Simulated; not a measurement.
```xyz
6
Lattice="4.0520 0.0000 0.0000 -2.0260 3.5091 0.0000 0.0000 0.0000 5.0850" Properties=species:S:1:pos:R:3 pbc="T T T"
Fe    0.0000    0.0000    0.0000
Fe    0.0000    0.0000    2.5425
Fe    0.0000    2.3394    3.9663
Fe    2.0260    1.1697    1.1187
Si    0.0000    2.3394    1.4238
Si    2.0260    1.1697    3.6612
```

Space group P-3m1; not relaxed (largest force 0.5 eV/Å); computed pressure about −12 GPa in this cell; spin-polarised.

Theory: DFT PBE, scalar-relativistic, plane waves, PAW.

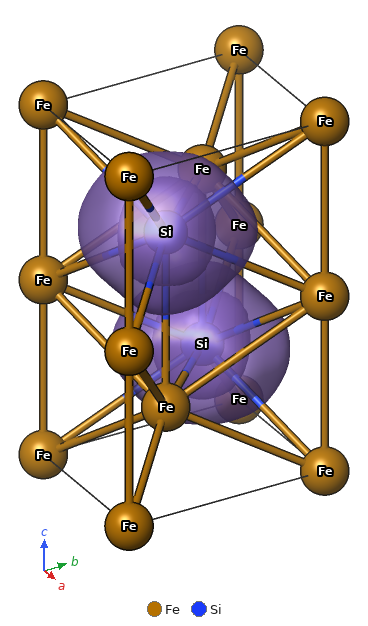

Fe$_{2}$Si. Isosurface of the electron localisation function at 0.55 (purple), seen slightly off an axis. Only the valence region is drawn (cores and ρ < 0.01 e/Å³ removed). Sticks mark near contacts.

In a PAW calculation such maps are meaningful between the atoms, not at the nuclei.

Where are the electrons localised?

At this value the surface marks out two regions wrapped around Si (the valence shell of each), counted in one cell of 6 atoms. Regions shared between cells count once. Along the contacts the grid gives the following. Fe–Si (2.36 Å): the ELF peaks at about 0.70 in the valence shell of Si, 0.9 Å from its nucleus, and is about 0.50 at the midpoint. Fe–Fe (2.54 Å): the ELF is about 0.30 at the midpoint: no localised pair shows between them.

Which magnetic arrangement did the calculation end in?

Parallel moments (a ferromagnetic arrangement) in this solution; site moments Fe: +2.6 μB, +1.9 μB and +1.4 μB (×2) in one cell of 6 atoms, with smaller moments on Si (up to −0.07 μB).

Metal or insulator at this level of theory?

It has no gap at the Fermi level in this calculation.

A run of the PBE single point behind this (6 atoms in its input) needed 98 s of wall time on one thread of Arm Neoverse V2, with a peak memory of 0.89 GiB. The command was `dft run input.yaml --threads 1 --pin off --max-ram 2560MiB --backend cpu --events-out ev --progress --plain --runs-dir out`. The host was shared, and the program was a development build.
